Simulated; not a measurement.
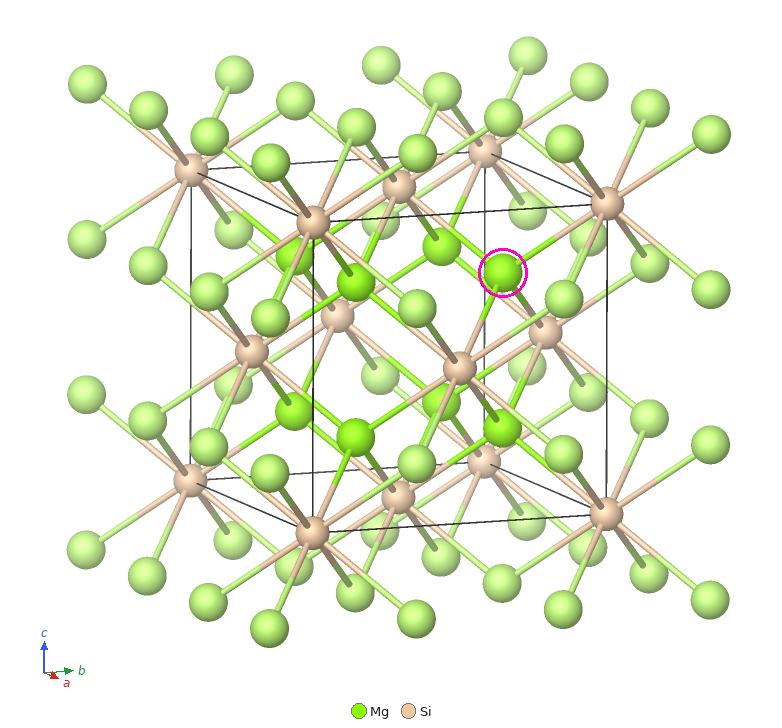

Crystal structure, ball-and-stick style, seen slightly off an axis. Lines trace the edges of the drawn cell (a repeat of the simulation cell). Outside the box, the atoms bonded to those within are drawn, in fainter colours.

The lattice constants are a = 6.207 Å, b = 6.309 Å, c = 6.273 Å, α = 90.58°, β = 89.58°, γ = 89.49°.

> Which compound is drawn?

Mg2Si. The cell holds 8 Mg, 4 Si, counting shared atoms by their share.

> Look at the ringed atom: what is it and what does it bond to?

It is a magnesium atom, bonded to four Si in a tetrahedral arrangement at about 2.7 Å.

> Describe the coordination of Si.

Eight Mg in a cubic arrangement at about 2.7 Å.

> How do the bonded atoms link up through the crystal?

The bonds build a three-dimensional framework.

> What pseudo-symmetry does the cell have?

Strictly the space group is P-1 (No. 2, within 0.01 Å). It is a distorted form of a face-centred cubic structure, space group Fm-3m (No. 225) within 0.25 Å: antifluorite.

Its origin is a structure listed in the Materials Project. Earlier steps of the study may have refined or changed the cell and positions. It went into a calculation with the program.

Timing: the PBE single point behind this (3 atoms in its input) took 7.9 s of wall time on one thread (processor not recorded). The command was `dft run input.yaml --threads 1 --pin off --max-ram 1331MiB --backend cpu --events-out ev --progress --plain --runs-dir out`. The program was a development build.
